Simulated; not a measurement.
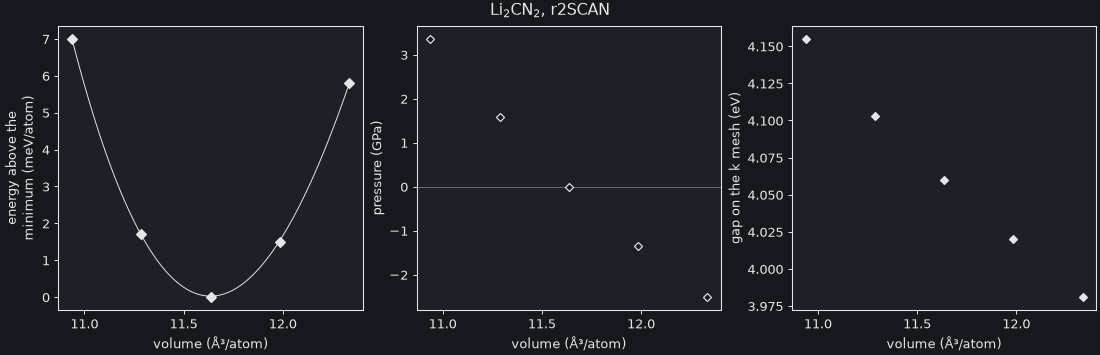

The plot gives the computed energy above the minimum, pressure and gap on the k mesh against volume for Li₂CN₂, space group I4/mmm (No. 139).

Structure:
```cif
data_structure
_symmetry_space_group_name_H-M 'P 1'
_symmetry_Int_Tables_number 1
_cell_length_a 5.0620
_cell_length_b 5.0620
_cell_length_c 5.0620
_cell_angle_alpha 137.657
_cell_angle_beta 137.657
_cell_angle_gamma 61.429
_cell_volume 58.18
loop_
_atom_site_label
_atom_site_type_symbol
_atom_site_fract_x
_atom_site_fract_y
_atom_site_fract_z
_atom_site_occupancy
Li1 Li 0.75000 0.25000 0.50000 1
Li2 Li 0.25000 0.75000 0.50000 1
C1 C 0.00000 0.00000 0.00000 1
N1 N 0.14107 0.14107 0.00000 1
N2 N 0.85893 0.85893 0.00000 1
```

Method: third-order Birch-Murnaghan fit to density functional energies at scaled volumes of the given relaxed cell, shape and atoms relaxed at each volume; energies count from the fitted minimum; plane waves with PAW datasets, Γ-centred k mesh. Level: r2SCAN, no spin polarisation.

wave cutoff 500 eV; k mesh 10×10×10; occupations Gaussian; smearing width 0.02 eV.

Give the fitted equation-of-state parameters.

A third-order Birch–Murnaghan fit gives V0 = 11.64 Å³/atom, B0 = 48.3 GPa and B′ = 3.8.

Read off the course of the pressure.

It falls from 3.36 GPa at volume 10.938 Å³/atom to −2.51 GPa at 12.334 Å³/atom, and changes sign near 11.64 Å³/atom.

The computed values:

```json
{"volume (Å³/atom)": "10.938", "energy above the minimum (meV/atom)": "7.0", "pressure (GPa)": "3.36", "gap on the k mesh (eV)": "4.155"}
{"volume (Å³/atom)": "11.287", "energy above the minimum (meV/atom)": "1.7", "pressure (GPa)": "1.58", "gap on the k mesh (eV)": "4.103"}
{"volume (Å³/atom)": "11.636", "energy above the minimum (meV/atom)": "0.0", "pressure (GPa)": "0.00", "gap on the k mesh (eV)": "4.060"}
{"volume (Å³/atom)": "11.985", "energy above the minimum (meV/atom)": "1.5", "pressure (GPa)": "-1.35", "gap on the k mesh (eV)": "4.020"}
{"volume (Å³/atom)": "12.334", "energy above the minimum (meV/atom)": "5.8", "pressure (GPa)": "-2.51", "gap on the k mesh (eV)": "3.981"}
```

Wall-clock times with 5 atoms in the input, where recorded: r2SCAN fixed-volume relaxation (4 runs), 29 to 33 s each; r2SCAN cell relaxation, 43 s. They ran on one thread (processor not recorded). Launch command: `dft run input.yaml --threads 1 --pin off --max-ram 2560MiB --backend cpu --events-out ev --progress --plain --runs-dir out`. Each time covers all that its run computed. The program was a development build.
